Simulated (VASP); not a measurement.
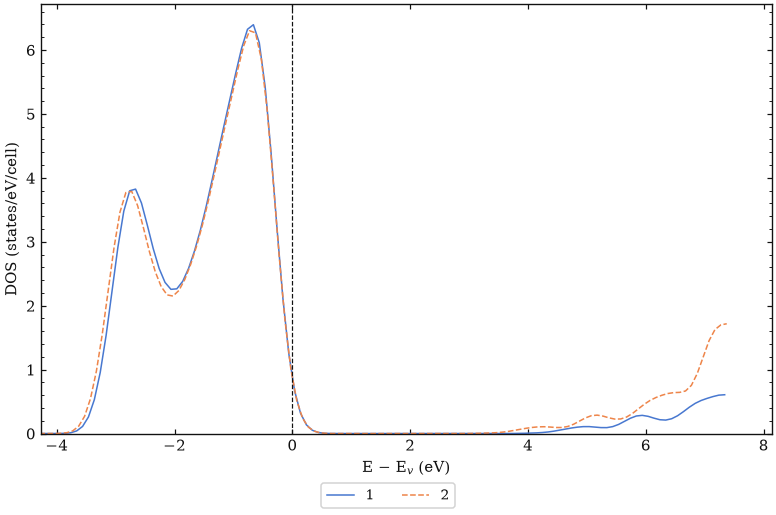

Total densities of states of wurtzite MgO, space group P6_3mc (No. 186), 4 atoms in the cell (a = 3.299 Å, c = 5.012 Å (hexagonal axes)), by two methods on the same cell. The DOS curves are built from the levels of the k mesh with Gaussians 0.55 eV wide, which also blur the band edges; ripples of that width can come from the mesh. Each is counted from its own valence-band top.

> Which curve is which? The methods: LDA, r2SCAN.

1 is r2SCAN; 2 is LDA. r2SCAN gives a gap of 4.16 eV and LDA gives a gap of 3.39 eV.

Settings. r2SCAN: VASP PAW PBE potentials, release 64 (Mg, O), no spin polarisation, no spin-orbit coupling, 9×9×6 k mesh, 520 eV cutoff, Gaussian smearing of 0.03 eV (VASP). LDA: VASP PAW LDA potentials, release 64 (Mg, O), no spin polarisation, no spin-orbit coupling, 9×9×6 k mesh, 520 eV cutoff, Gaussian smearing of 0.03 eV (VASP).

Gaps are the smallest over all k points computed. The cell is at −5 GPa in LDA and −1 GPa in r2SCAN. LDA, GGA and most meta-GGA functionals understate gaps. The usual form of MgO is rocksalt. The cell was relaxed beforehand with PBEsol. r2SCAN: the PAW data sets were made with another functional.

Wall times with 4 atoms in the input: LDA band structure, 2.2 min; r2SCAN band structure, 8 min. They ran on one MPI rank of Intel Xeon Platinum 8375C (Ice Lake). Launch command: `mpirun -np 1 vasp_std > vasp.out`. Each time covers all that its run computed. The hosts were shared with other jobs.
